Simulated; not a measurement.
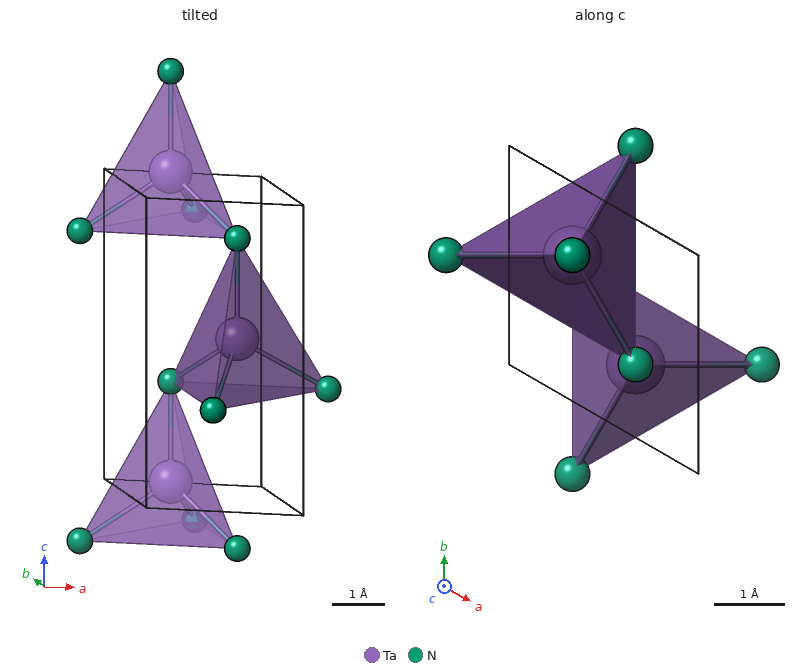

We look at a polyhedral model of the crystal slightly off an axis and along the c axis. One conventional unit cell is outlined, and atoms on its boundary appear in each equivalent place. Some atoms of the next cells are drawn as well.

TaN, space group P6_3mc (No. 186), a = 3.152 Å, b = 3.152 Å, c = 6.105 Å, α = 90.00°, β = 90.00°, γ = 120.00°. Origin of the cell: a structure as deposited in the Crystallography Open Database. Earlier steps of the study may have refined or changed the cell and positions. It went into a calculation with the program.

This one geometry was computed with an electronic-structure code (DFT, plane waves, PAW) at four levels of theory: r2SCAN, PBE, PBE with spin-orbit coupling and LDA.

### Which level gives the highest pressure at this volume, and what does that say about its equilibrium volume?

Highest: PBE (0.0 GPa) and PBE with spin-orbit coupling (-0.3 GPa), which points to the largest equilibrium volume. Lowest, with the smallest volume: LDA (-12.1 GPa). Levels within 0.5 GPa of each other can't be told apart.

### How does the band gap change with the level of theory?

All levels give a metal.

### Collect the results in a table.

| level | cutoff (eV) | k-mesh of the run's cell | gap (eV) | pressure (GPa) |
| --- | --- | --- | --- | --- |
| r2SCAN | 500 | 18×18×8 | metal | -3.6 |
| PBE | 420 | 18×18×8 | metal | 0.0 |
| PBE with spin-orbit coupling | 420 | 18×18×8 | metal | -0.3 |
| LDA | 420 | 18×18×8 | metal | -12.1 |

Gaps are taken on the k-mesh, the band path or extra points of each run.

Wall-clock times with 4 atoms in the input: PBE single point with spin-orbit coupling, 42 s; PBE single point, 55 s; LDA single point, 57 s; r2SCAN single point, 74 s. They ran on one thread of AMD EPYC 9R45 (Zen 5). Launch command: `dft run input.yaml --threads 1 --pin off --max-ram 2560MiB --backend cpu --events-out ev --progress --plain --runs-dir out`. Each time covers all that its run computed. The hosts were shared, and the program was a development build.
